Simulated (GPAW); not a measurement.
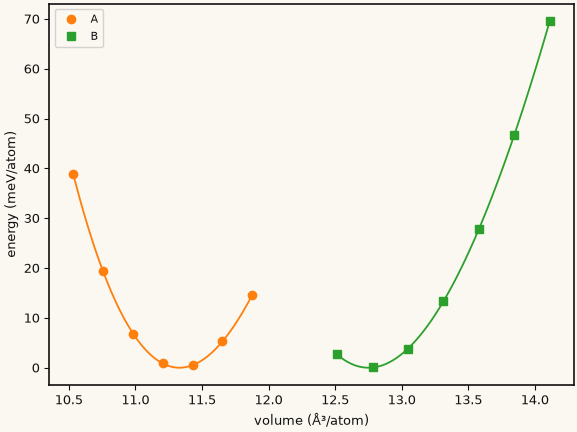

The figure compares two calculations of the energy against volume, each curve from its own zero. The first is for AlCo, space group Pm-3m (No. 221).

The cell holds 2 atoms.

Calculation (GPAW 26.7.0): PAW DFT in plane waves, on a grid or in atomic orbitals, collinear spins; energies at scaled volumes of the given cell, shape and fractions fixed, counted from the fit's minimum, third-order Birch-Murnaghan fit. Level: PBEsol, collinear spin.

k mesh 9×9×9; occupations Fermi–Dirac; smearing width 0.05 eV; potentials PAW data sets made by gpaw setup for the functional; wave cutoff 600 eV; program settings basis pw.

In the second, Al is replaced by Ti on all its sites, which gives TiCo in the same structure.

Question: Which of A and B is the second calculation, and what did the change do?

Answer: B. The equilibrium volume rises from 11.33 to 12.75 Å³/atom (+13 %) and the bulk modulus falls from 194 to 187 GPa (−3.6 %).

V0 and the bulk modulus come from third-order Birch–Murnaghan fits.

Cost: of two timed runs behind this (PBEsol equation of state; inputs of 2 atoms), the shorter took 1.9 min of wall time and the longer 4.8 min, on one thread of Arm Neoverse V2. The hosts were shared with other jobs.
